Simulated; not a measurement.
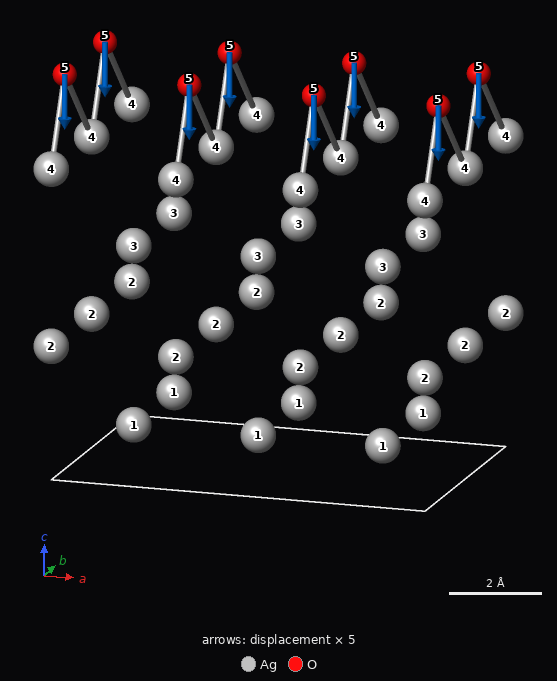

This is a constrained relaxation of a slab of composition Ag₄O (cut from the Fm-3m phase). The starting structure is drawn; blue arrows show the displacements, 5 times their true length.

Style: ball-and-stick. Shown: the 3 × 2 repeat of the cell, outlined in the plane, without the vacuum, slightly off an axis.

Case: O over the place (0/3, 1/3) of the surface cell, its height relaxed. The slab is the (1 0 0) face of Ag with O on it. 4 atoms are held fixed.

Theory: DFT PBEsol, scalar-relativistic, plane waves, PAW.

Input
```yaml
crystal:
  lattice:
    - [2.8669036825, 0.0, 0.0]
    - [0.0, 2.8669036825, 0.0]
    - [0.0, 0.0, 25.0816211046]
  atoms:
    - { symbol: Ag, position: [0.5, 0.5, 0.3388935654] }
    - { symbol: Ag, position: [0.0, 0.0, 0.4197179677] }
    - { symbol: Ag, position: [0.5, 0.5, 0.500816276] }
    - { symbol: Ag, position: [0.0, 0.0, 0.5799214924] }
    - { symbol: O, position: [0.0, 0.3333333333, 0.6556741717] }
basis:
  ecutwfc: 420
kpoints:
  mp_grid: { grid: [10, 10, 1] }
hamiltonian:
  xc: pbesol
scf:
  occupations: { method: gaussian, width: 0.1 }
output:
  forces: true
  eigenvalues: true
  write_density: true
  write_potential: true
  elf: true
  volumetric_format: npy
relax:
  adjacent_minimum: "off"
  f_tol: 0.02
  max_steps: 25
  constraints: [{ sites: [0, 1, 2, 3] }, { site: 4, fix: xy }]
efield:
  axis: 3
  dipole_correction: true
  ramp_width: 0.04
```

Run as
```bash
dft run input.yaml --threads 2 --pin off --max-ram 5120MiB --backend cpu --events-out ev --progress --plain --runs-dir out
```

**Which element moves most?**

Oxygen: up to 0.25 Å, against 0.00 Å for silver.

**What did the optimiser do to the structure, and how much energy did it gain?**

O5 moves most: 0.25 Å along the normal (−c). Ag stays in place. The cell doesn't change. Among the contacts that change: Ag4–O5 2.127 → 1.906 Å, Ag4–O5 (another image) 2.695 → 2.524 Å. The energy falls by 0.231 eV per cell of the calculation in 4 accepted moves (5 points after the start). Largest force component left free by the constraints: 1.5 eV/Å at the start, 0.0018 eV/Å at the end. 1 step only repeated the SCF at the same geometry. Cost: 52 s on 2 threads of Intel(R) Xeon(R) 6975P-C (Granite Rapids), on a shared host, peak memory 0.62 GiB.

Limits of the set-up: the periodic images lie only 2.9 Å apart, so the values are limited by the cell's size.
